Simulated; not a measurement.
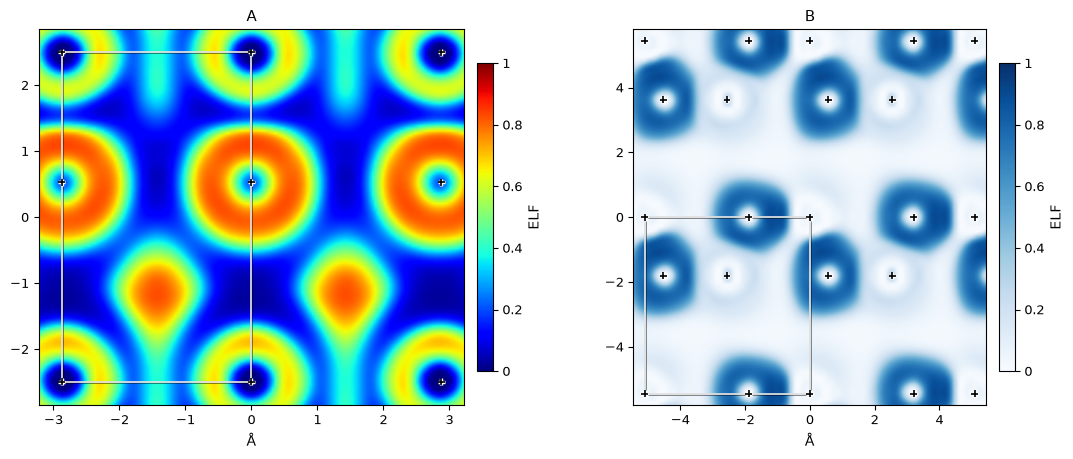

The ELF of 2 systems, each on a plane through atoms (crosses mark nuclei in the plane).

Level of theory: DFT r2SCAN, scalar-relativistic, plane waves, PAW.

System 1: AlGaN$_{2}$, the (110) plane of the conventional cell. Space group P3m1; a structure from a database of computed crystals, not necessarily the ambient phase.

System 2: TiO, the (11̄0) plane of the conventional cell. Space group P-62m; a structure from a database of computed crystals, not necessarily the ambient phase; computed without spin polarisation.

```
Ti O
1.0
     4.98909    0.00000    0.00000
    -2.49454    4.32068    0.00000
     0.00000    0.00000    2.87331
Ti O
3 3
Direct
  0.66667 0.33333 0.50000
  0.33333 0.66667 0.50000
  0.00000 0.00000 0.00000
  0.60556 0.60556 0.00000
  0.39444 0.00000 0.00000
  0.00000 0.39444 0.00000
```

### Match each panel to its system.

Panel A is system 2, TiO: the plane holds Ti and O. Ti–O (1.97 Å): the ELF peaks at about 0.85 in the valence shell of O, 0.6 Å from its nucleus, and is about 0.20 at the midpoint: no shared electron pair shows on this line. Panel B is system 1, AlGaN$_{2}$: the plane holds Al, Ga and N. Al–N (1.89 Å): the ELF peaks at about 0.90 in the valence shell of N, 0.7 Å from its nucleus, and is about 0.90 at the midpoint.

Wall-clock times: r2SCAN cell relaxation (4 atoms), 38 s on one thread of Intel Xeon Platinum 8488C (Sapphire Rapids); r2SCAN single point (6 atoms), 2.1 min on one thread of Intel Xeon at 2.5 GHz (Skylake/Cascade Lake). Each time covers all that its run computed. The hosts were shared with other jobs. The program was a development build.
